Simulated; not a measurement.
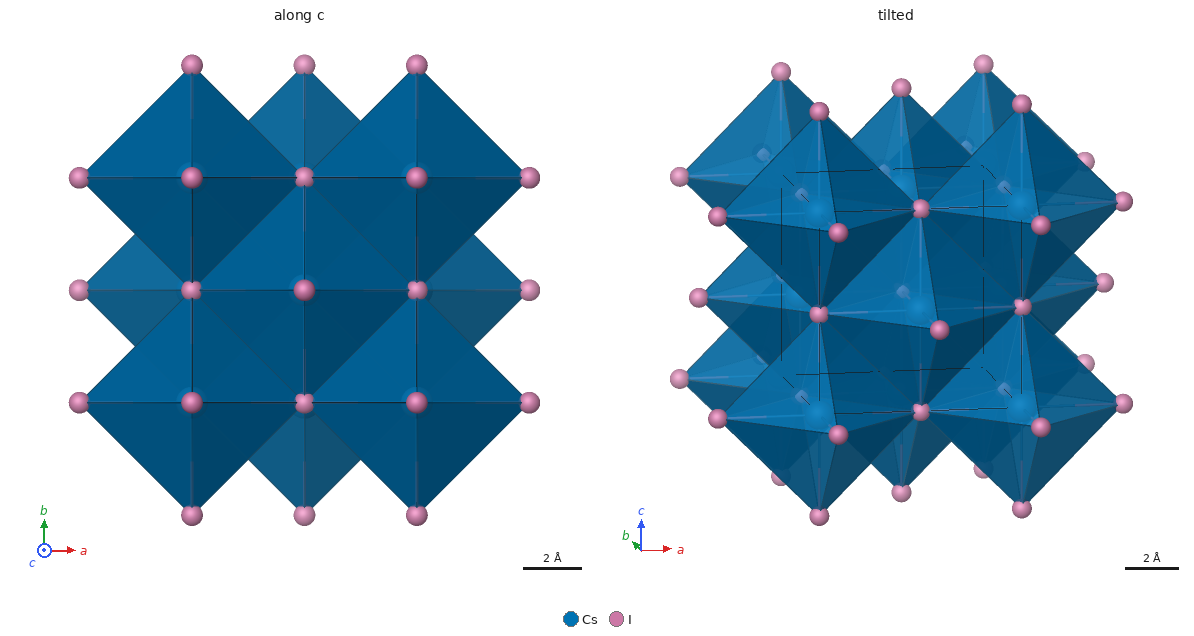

The figure gives a polyhedral picture of the atoms, viewed along the c axis and slightly off an axis. The conventional unit cell is outlined; an atom on or near a face, edge or corner is repeated at each equivalent position. Some atoms of the next cells are drawn as well.

CsI, space group Fm-3m (No. 225), a = 7.79 Å, b = 7.79 Å, c = 7.79 Å, α = 90.00°, β = 90.00°, γ = 90.00°.

The numbers come from DFT, PBE0, plane waves, PAW, using a cutoff energy of 420 eV, k-points about 0.35 Å⁻¹ apart, no spin polarisation.

Predict the gap.

Answer. An insulator at this level, with a gap of 5.59 eV, direct.

Would the cell expand or shrink if it could?

Answer. The computed pressure is 0.1 GPa, close to zero.

Origin of the cell: a structure listed in the Materials Project. Earlier steps of the study may have refined or changed the cell and positions. The program was used for an electronic-structure calculation on it.

Timing: a run of the PBE0 single point behind this (2 atoms in its input) took 57 s on 2 threads of Arm Neoverse V1, with a peak memory of 1.4 GiB. The host was shared, so the time is rough. The program was a development build.
